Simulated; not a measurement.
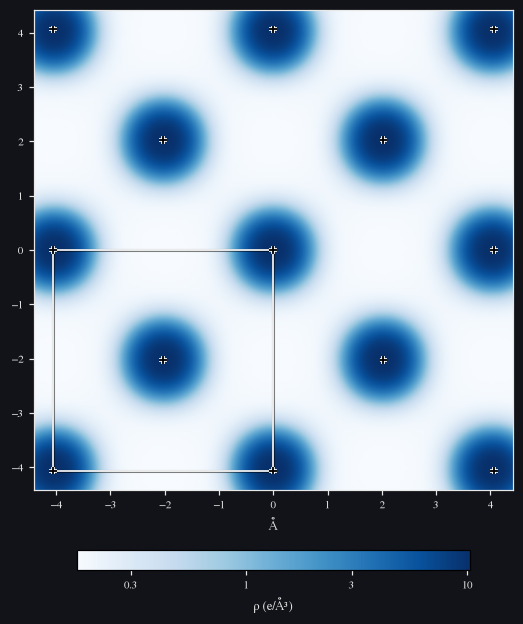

The valence pseudo-density on a plane through atoms (crosses mark nuclei in the plane).

Method: DFT, PBE, PAW with the program's default frozen-core files, scalar-relativistic.

Candidates:
A. EuSe, a = 3.78 Å, b = 3.78 Å, c = 3.78 Å, α = 90.00°, β = 90.00°, γ = 90.00°. Space group Pm-3m; a cell that goes back to a database of computed crystals (as listed there, or changed since), not necessarily the ambient phase; no Hubbard U on the f states and no spin–orbit coupling; spin-polarised.
B. Ti, a = 4.06 Å, b = 4.06 Å, c = 4.06 Å, α = 90.00°, β = 90.00°, γ = 90.00°. Space group Fm-3m; computed pressure about 6 GPa in this cell; spin-polarised.
C. GdAl, a = 3.63 Å, b = 3.63 Å, c = 3.63 Å, α = 90.00°, β = 90.00°, γ = 90.00°. Space group Pm-3m; a cell that goes back to a database of computed crystals (as listed there, or changed since), not necessarily the ambient phase; spin-polarised.

Which system is this?

Answer. Candidate B: Ti on the (010) plane of the conventional cell, which holds Ti. Ti–Ti (2.87 Å): the density is about 0.2 e/Å³ at the midpoint.

Run times: 3 timed runs behind this took 3 to 62 s of wall time each, on 1 to 2 threads of Arm Neoverse V2 or Intel Xeon Platinum 8259CL (Skylake/Cascade Lake). Launch command of the longest: `dft run input.yaml --threads 2 --pin off --max-ram 4096MiB --backend cpu --events-out ev --progress --plain --runs-dir out`. The hosts were shared, and the program was a development build.
